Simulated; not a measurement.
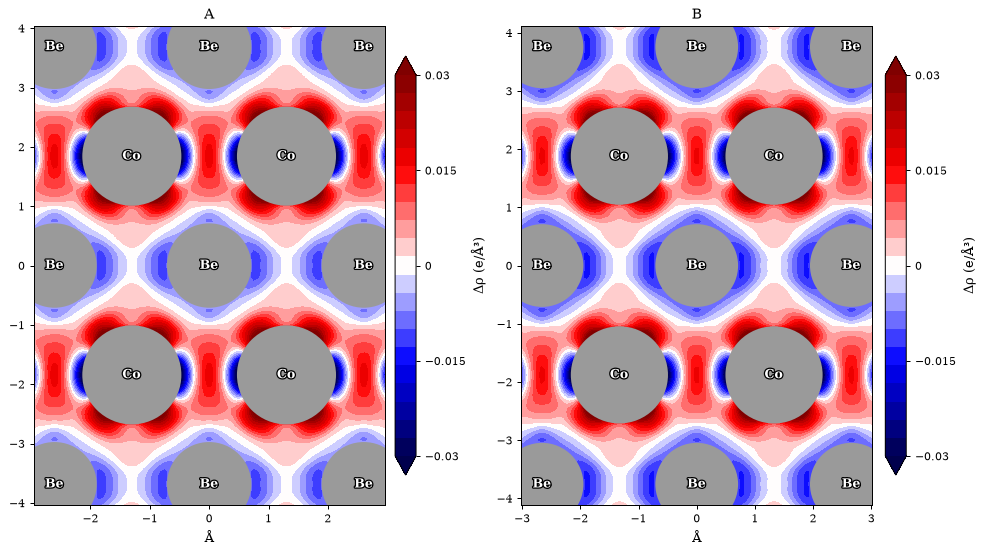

BeCo: deformation density on the (110) plane of the conventional cell at two volumes, with the same fractional coordinates and one colour scale. Grey discs cover the cores. Panel B has 106 % of the volume of panel A.

Space group Pm-3m; spin-polarised.

Computed with DFT PBEsol, scalar-relativistic, plane waves, PAW.

What changes between the database cell and the scaled one?

From A to B, Be–Co goes from 2.26 to 2.30 Å, and Δρ at its midpoint from +0.010 to +0.008 e/Å³.
- From A to B, Co–Co goes from 2.61 to 2.66 Å, and Δρ at its midpoint from +0.017 to +0.016 e/Å³.
- The pressure is −9 GPa in A and −18 GPa in B.
- The rearranged charge is 0.06 e an atom in A and 0.06 e in B.
- The net moment is 0.39 μB a cell in A and 0.40 μB in B.

Run times: 17 s (base cell) and 17 s (scaled cell), on 2 threads of Arm Neoverse N1, with other jobs on the host.
